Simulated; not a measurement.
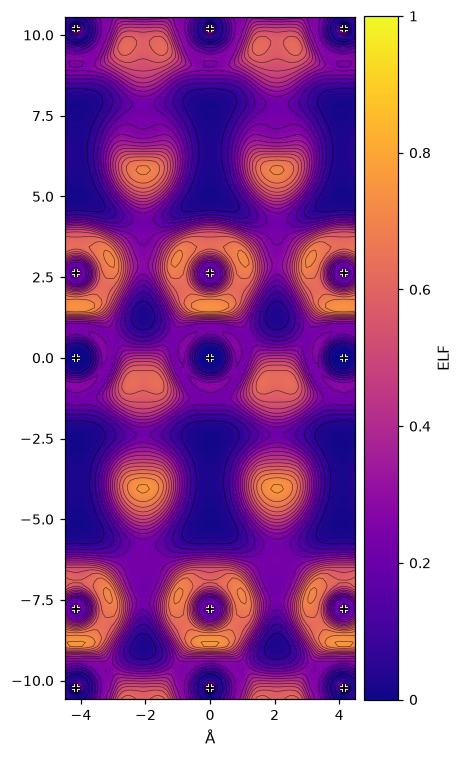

The electron localisation function on a plane through atoms (crosses mark nuclei in the plane).

The calculation used DFT PBEsol, scalar-relativistic, plane waves, PAW.

Candidates:
A. InGaAs2, a = 4.15 Å, b = 4.15 Å, c = 20.42 Å, α = 90.00°, β = 90.00°, γ = 120.00°. Space group R3m; a cell that goes back to a database of computed crystals (as listed there, or changed since), not necessarily the ambient phase.
B. Ti2AlC, a = 3.04 Å, b = 3.04 Å, c = 13.64 Å, α = 90.00°, β = 90.00°, γ = 120.00°. Space group P6₃/mmc; a cell that goes back to a database of computed crystals (as listed there, or changed since), not necessarily the ambient phase; computed without spin polarisation.

Question: Which candidate gave the map?

Answer: Candidate A: InGaAs2 on the (010) plane of the conventional cell, which holds In, Ga and As. Ga–As (2.45 Å): the ELF peaks at about 0.80 between the atoms. In–As (2.63 Å): the ELF peaks at about 0.75 between the atoms.

Of two timed runs behind this (PBEsol single point; inputs of 8 to 12 atoms), the shorter took 6.2 s of wall time and the longer 43 s, on 2 threads of AMD EPYC 9R45 (Zen 5). The hosts were shared with other jobs. The program was a development build.
